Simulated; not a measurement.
System: ZrO₂, space group Pca2_1 (No. 29).

The given structure:
```xyz
12
Lattice="5.3239 0.0000 0.0000 0.0000 5.0982 0.0000 0.0000 0.0000 5.1280" Properties=species:S:1:pos:R:3 pbc="T T T"
Zr    5.1610    1.1942    3.8464
Zr    0.1629    3.9039    1.2824
Zr    2.4991    3.9039    3.8464
Zr    2.8249    1.1942    1.2824
O     3.3836    2.2176    4.5917
O     1.9403    2.8805    2.0277
O     0.7217    2.8805    4.5917
O     4.6023    2.2176    2.0277
O     4.1209    4.9219    5.1203
O     1.2031    0.1763    2.5563
O     1.4589    0.1763    5.1203
O     3.8650    4.9219    2.5563
```

Calculation: optical phonons of an insulator on the approach to the zone centre along x, y and z with the field of polar modes, imaginary frequencies are negative; plane waves with PAW datasets. Level: PBE, no spin polarisation.

wave cutoff 420 eV; k mesh 4×6×6; occupations fixed; pressure 0 GPa.

Describe the result: the polar optical modes, transverse and longitudinal, for each direction of approach to the zone centre.

Along x the polar lines lie at 116.6, 174.6, 175.7, 212.6, 293.5, 312.1, 364.7, 374.2, 426.2, 489.8, 573.6, 645.4, 683.2, 697.2 cm⁻¹; along y the polar lines lie at 116.6, 175.7, 234.4, 275.8, 293.5, 324.7, 364.7, 373.6, 426.2, 439.4, 473.9, 589.1, 632.8, 761.0 cm⁻¹; along z the polar lines lie at 174.6, 212.6, 234.4, 275.8, 312.1, 324.7, 373.6, 374.2, 439.4, 489.8, 589.1, 670.6, 697.2 cm⁻¹ (lines above 2 % of the strongest).

| at | frequency (cm⁻¹) | dipole strength ((D/Å)²/amu) |
| --- | --- | --- |
| x | 116.6 | 7.81 |
| x | 154.0 | 0.011 |
| x | 156.5 | 0 |
| x | 170.0 | 0 |
| x | 174.6 | 13.2 |
| x | 175.7 | 6.08 |
| x | 183.9 | 0 |
| x | 212.6 | 30 |
| x | 250.4 | 0.253 |
| x | 266.0 | 1.05 |
| x | 287.0 | 0.985 |
| x | 289.7 | 0.326 |
| x | 292.9 | 0 |
| x | 293.5 | 49.2 |
| x | 312.1 | 12 |
| x | 333.4 | 0.658 |
| x | 352.9 | 0.462 |
| x | 364.7 | 6.81 |
| x | 374.2 | 62.6 |
| x | 377.6 | 0 |
| x | 426.2 | 39.7 |
| x | 435.6 | 0.367 |
| x | 450.3 | 0 |
| x | 489.8 | 10.3 |
| x | 514.8 | 0.028 |
| x | 537.5 | 0 |
| x | 539.2 | 1.6 |
| x | 573.6 | 10.9 |
| x | 604.8 | 0 |
| x | 633.7 | 0 |
| x | 645.4 | 17.9 |
| x | 683.2 | 83.7 |
| x | 697.2 | 8.37 |
| y | 116.6 | 7.81 |
| y | 153.4 | 0.402 |
| y | 156.5 | 0 |
| y | 170.0 | 0 |
| y | 175.7 | 6.08 |
| y | 183.9 | 0 |
| y | 184.0 | 0.098 |
| y | 234.4 | 21.8 |
| y | 258.2 | 1.32 |
| y | 266.0 | 1.05 |
| y | 275.8 | 15.2 |
| y | 288.2 | 0.07 |
| y | 292.9 | 0 |
| y | 293.5 | 49.2 |
| y | 324.3 | 0.521 |
| y | 324.7 | 37.2 |
| y | 333.4 | 0.658 |
| y | 364.7 | 6.81 |
| y | 373.6 | 32.5 |
| y | 377.6 | 0 |
| y | 426.2 | 39.7 |
| y | 439.4 | 3.43 |
| y | 450.3 | 0 |
| y | 473.9 | 2.49 |
| y | 514.8 | 0.006 |
| y | 537.5 | 0 |
| y | 539.2 | 1.6 |
(the first 60 of 99 rows)

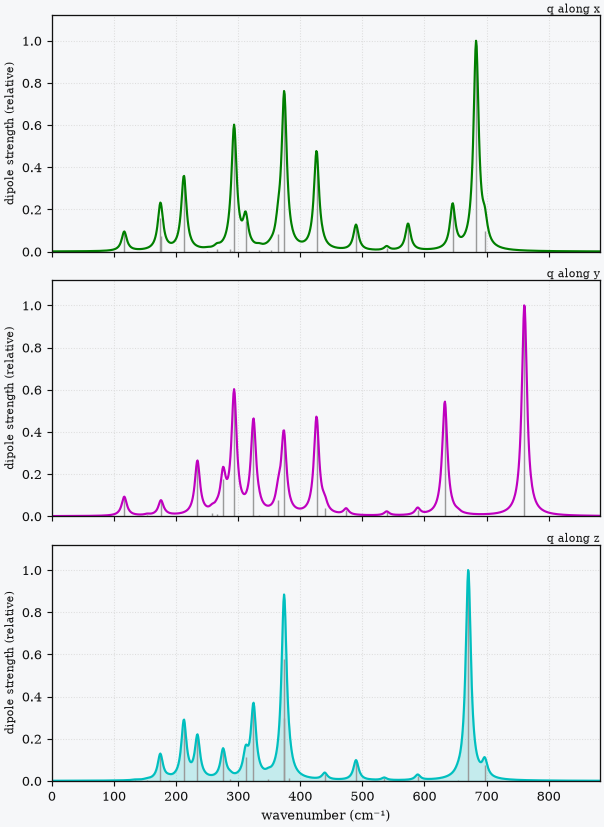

Lines are broadened by Lorentzians of 10 cm⁻¹ full width; each panel is scaled to its strongest line.

Keep in mind: response not fully shown to be converged on the k mesh.

The PBE phonon run behind this took 22 min on one thread of Intel Xeon Platinum 8488C (Sapphire Rapids), with a peak memory of 2.2 GiB. Launch command: `dft run input.yaml --threads 1 --pin off --max-ram 2560MiB --backend cpu --events-out ev --progress --plain --runs-dir out`. The host was shared, and the program was a development build.
